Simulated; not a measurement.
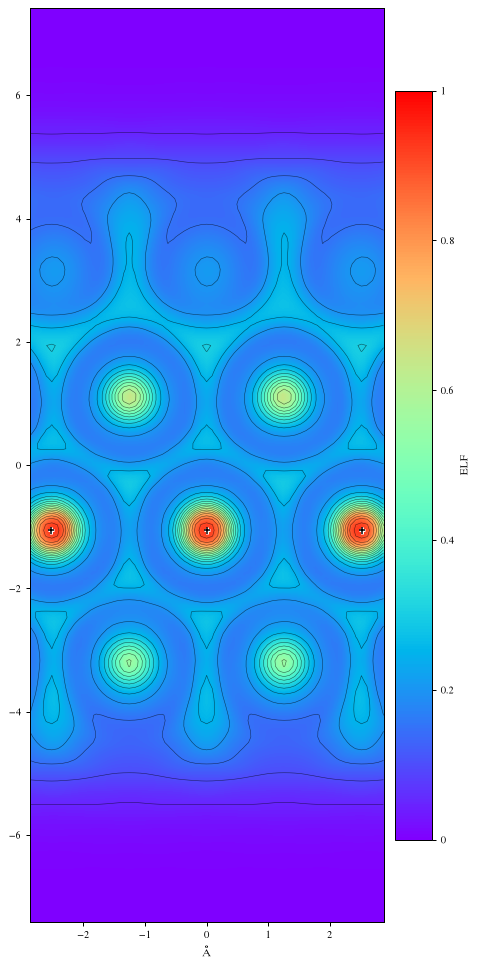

The ELF on a plane through atoms (crosses mark nuclei in the plane).

The calculation used DFT PBE+D3(BJ), scalar-relativistic, plane waves, PAW.

Candidates:
A. Cu28NO (slab), a = 5.04 Å, b = 8.73 Å, c = 26.61 Å, α = 90.00°, β = 90.00°, γ = 106.78°. Relaxed with some atoms or directions held in place (force components of up to 0.3 eV/Å remain); computed without spin polarisation.
B. Ru (slab), a = 5.40 Å, b = 8.53 Å, c = 24.79 Å, α = 90.00°, β = 90.00°, γ = 90.00°. Relaxed with some atoms or directions held in place (force components of up to 0.9 eV/Å remain); computed without spin polarisation.
C. Cu (slab), a = 5.04 Å, b = 8.73 Å, c = 23.45 Å, α = 90.00°, β = 90.00°, γ = 106.78°. Relaxed with some atoms or directions held in place (force components of up to 0.3 eV/Å remain); computed without spin polarisation.

Question: Which candidate gave the map?

Answer: Candidate C: Cu on the (010) plane of the calculation cell, a cut from vacuum to vacuum, which holds Cu. Cu–Cu (2.52 Å): the ELF is about 0.20 at the midpoint; no localised pair shows between them.

Time and hardware: 3 timed runs behind this (PBE+D3(BJ) relaxation; inputs of 28 to 32 atoms) took 4.5 min to 1.7 h of wall time each, on 8 threads of various AMD EPYC and Intel Xeon processors. The hosts were shared, so the times are rough. The program was a development build.
